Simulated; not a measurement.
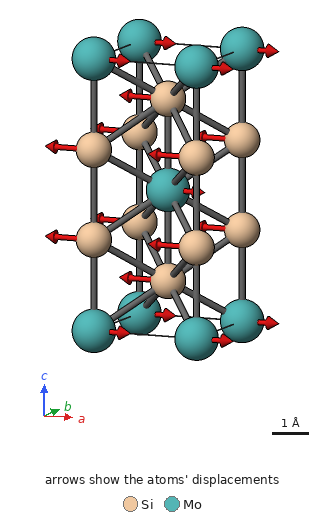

One vibrational mode of solid Si$_{2}$Mo relaxed at 8 GPa at the zone centre. Displacements are drawn as red arrows; their common scale and sign are arbitrary. A ball-and-stick model of the conventional cell (2 times the calculation's cell), seen slightly off an axis. Lengths and directions refer to the drawn axes.

Computed with an electronic-structure code, DFT LDA, scalar-relativistic, plane waves, PAW. Set-up: plane-wave cutoff 420 eV; k-point mesh 18 × 18 × 18; occupations fermi dirac; smearing width 0.15 eV; target pressure 8 GPa; no spin polarisation.

The frequencies depend somewhat on the k-mesh and the smearing.

> What mode is this, and where does it lie in the spectrum?

This is the E_u mode (doubly degenerate; one member of the set is drawn) at 299 cm⁻¹, the lowest optical level, infrared-active by symmetry. The Si sublattice moves against the Mo sublattice, along a; the kinetic energy is shared as Si 63 %, Mo 37 %. In this calculation the crystal has no gap, so free carriers would screen its infrared response.

The LDA phonon run behind this took 4.6 min on one thread of Intel Xeon Platinum 8175M (Skylake/Cascade Lake), with a peak memory of 1.7 GiB. Launch command: `dft run input.yaml --threads 1 --pin off --max-ram 3072MiB --backend cpu --events-out ev --progress --plain --runs-dir out`. The host was shared, so the time is rough. The program was a development build.
